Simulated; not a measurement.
```yaml
crystal:
  lattice:
    - [3.17683, 0.00000, 0.00000]
    - [-1.58841, 2.75121, 0.00000]
    - [0.00000, 0.00000, 10.31886]
  atoms:
    - { symbol: Mg, position: [0.66667, 0.33333, 0.75000] }
    - { symbol: Mg, position: [0.00000, 0.00000, 0.50000] }
    - { symbol: Mg, position: [0.33333, 0.66667, 0.25000] }
    - { symbol: Mg, position: [0.00000, 0.00000, 0.00000] }
```

Space group P6₃/mmc; a cell that goes back to a database of computed crystals (as listed there, or changed since), not necessarily the ambient phase.

Level of theory: Kohn-Sham DFT of a periodic cell, PBE, built-in PAW.

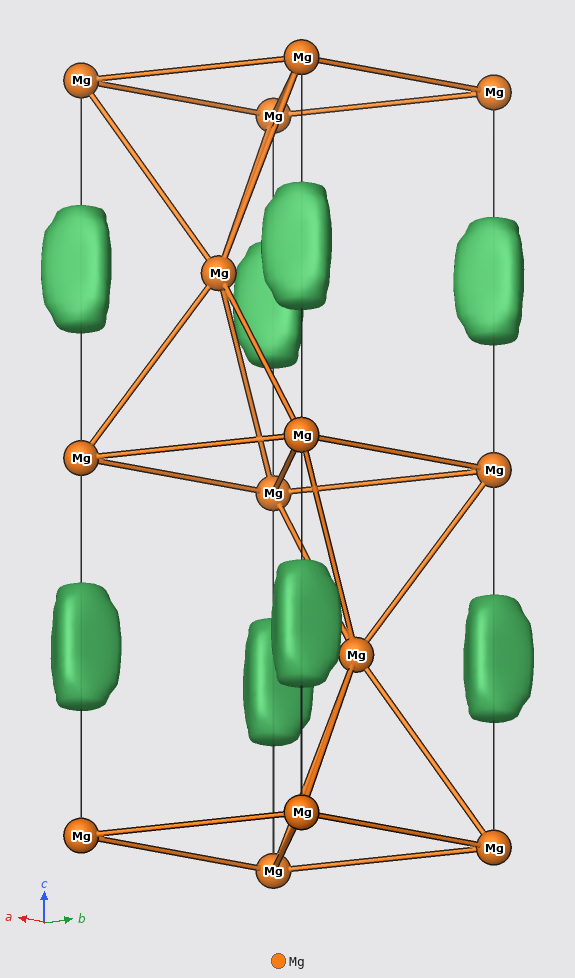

Mg. Isosurface of the ELF at 0.65 (green), seen at an oblique angle. Only the valence region is drawn (cores and ρ < 0.01 e/Å³ removed). Sticks mark near contacts.

In a PAW calculation such maps are meaningful between the atoms, not at the nuclei.

Q: Identify the bonds, lone pairs and shells in this picture.

A: The ELF exceeds this value in two pockets between the atoms, centred on no nucleus (multi-centre or interstitial), counted in one cell of 4 atoms. Any copies at cell faces, edges or corners count once. There are no localised bonds or lone pairs at this value. Along the contacts the grid gives the following. Mg–Mg (3.17 Å): the ELF reaches about 0.55 near the midpoint.

Q: Metal or insulator at this level of theory?

A: It is metallic or semimetallic at this level of theory: no gap opens.

Run time: the run behind this (4 atoms in its input) needed 2.2 s (wall time) on 2 threads of AMD EPYC 7R43 (Zen 3), with a peak memory of 0.38 GiB. Command: `dft run input.yaml --threads 2 --pin off --max-ram 5632MiB --backend cpu --events-out ev --progress --plain --runs-dir out`. The host was shared, so the time is rough. The program was a development build.
